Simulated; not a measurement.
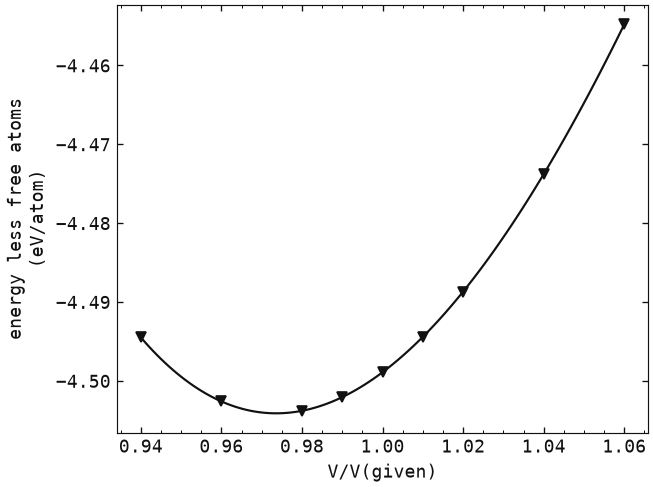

The figure shows the energy less free atoms against V/V(given) for CuPd, space group Pm-3m (No. 221).

Cell as given: a = 2.988 Å, b = 2.988 Å, c = 2.988 Å, α = 90.00°, β = 90.00°, γ = 90.00°; 2 atoms.

How it was computed, with an electronic-structure code: periodic Kohn-Sham DFT of a crystal at fixed atoms, scaled to the stated factor times the given cell, energy less spherical unpolarised free atoms. Level: PBEsol.

- method: all-electron LAPW
- relativity: scalar
- k mesh: 14×14×14
- occupations: Fermi–Dirac
- smearing width: 0.05 eV
- basis error target: 0.25 (meV/atom)
- nucleus: Gaussian

V(given) is 13.34 Å³/atom.

Tabulate the plotted points.

| V/V(given) | energy less free atoms (eV/atom) |
| --- | --- |
| 0.94 | −4.4945 |
| 0.96 | −4.5026 |
| 0.98 | −4.5038 |
| 0.99 | −4.5021 |
| 1.00 | −4.4989 |
| 1.01 | −4.4944 |
| 1.02 | −4.4887 |
| 1.04 | −4.4738 |
| 1.06 | −4.4548 |

Time and hardware: 9 timed runs behind this (inputs of 2 atoms) needed 20 to 26 s of wall time each (median 21 s), on one thread of AMD EPYC 9R45 (Zen 5). The hosts were shared, and the program was a development build.
